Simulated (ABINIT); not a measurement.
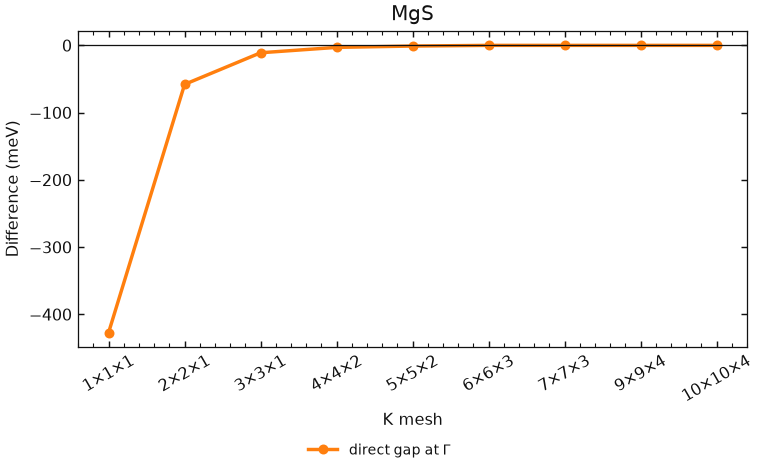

Gaps of wurtzite MgS, space group P6_3mc, 4 atoms in the cell (a = 4.035 Å, c = 6.432 Å (hexagonal axes)) as the k mesh is raised, all else fixed. The plot shows differences from the last run. Method: LDA, PseudoDojo NC SR LDA v0.4.1 standard, no spin polarisation, no spin-orbit coupling, 1143 eV cutoff, Methfessel-Paxton smearing of 0.1 eV (ABINIT 10.8.3 (patched build)).

Which k mesh is enough for 10 meV?

The direct gap at Γ starts −427 meV from the last run and stays within 10 meV of it from 4×4×2 on.

```
 k mesh  direct gap at Γ (eV)
  1×1×1                 2.716
  2×2×1                 3.085
  3×3×1                 3.132
  4×4×2                 3.140
  5×5×2                 3.142
  6×6×3                 3.143
  7×7×3                 3.143
  9×9×4                 3.143
10×10×4                 3.143
```

LDA, GGA and most meta-GGA functionals understate gaps. The usual form of MgS is rocksalt.

Timing: 9 timed runs behind this (LDA single point; inputs of 4 atoms) needed 4.5 s to 3.2 min of wall time each (median 44 s), on one thread of Arm Neoverse V2. Launch command: `abinit run.abi > log 2>&1`. The hosts were shared with other jobs.
